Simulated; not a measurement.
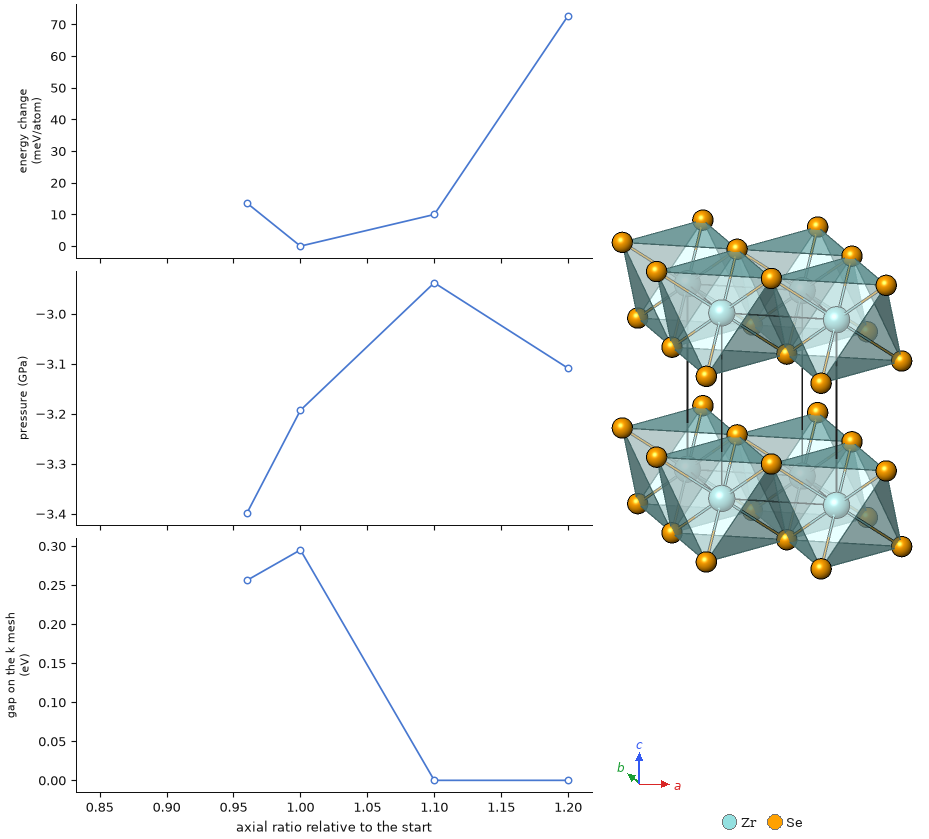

Plotted: energy change, pressure and gap on the k mesh against relative axial ratio for ZrSe₂, space group P-3m1 (No. 164). The cell is drawn beside the plot.

Starting cell:
```
CELL_PARAMETERS angstrom
3.79800 0.00000 0.00000
-1.89900 3.28916 0.00000
0.00000 0.00000 6.19200
ATOMIC_POSITIONS crystal
Zr 0.00000 0.00000 0.00000
Se 0.33333 0.66667 0.25000
Se 0.66667 0.33333 0.75000
```

Method: deformation of a crystal at fixed volume, lengths along the axis scaled against those across it, fractional coordinates fixed, by plane-wave density functional theory with PAW datasets, free energies less that of the undisturbed cell, pressure positive in compression; scalar-relativistic. Level: LDA, no spin polarisation.

wave cutoff 420 eV; k mesh 12×12×6; occupations Gaussian; smearing width 0.03 eV; k shift (0, 0, 0) (mesh steps); start as given; path axial; axis direction (0, 0, 1) (Cartesian unit vector).

The points at relative axial ratio 0.85 and 0.92 are left out of the plot. What values does the calculation give there?

```csv
axial ratio relative to the start,energy change (meV/atom),pressure (GPa),gap on the k mesh (eV)
0.85,106,-4.200,0.163
0.92,38,-3.649,0.230
```

Keep in mind: narrow smearing for a metal; reference crystal is not relaxed; the atomic fractions, and in a volume scan the shape, are frozen while scaling, which makes layered, chain and framework solids too stiff.

Cost: 6 of the runs behind this (LDA single point; inputs of 3 atoms) needed 11 to 15 s of wall time each (median 13 s), on one thread (processor not recorded). Launch command: `dft run input.yaml --threads 1 --pin off --max-ram 1228MiB --backend cpu --events-out ev --progress --plain --runs-dir out`. The program was a development build.
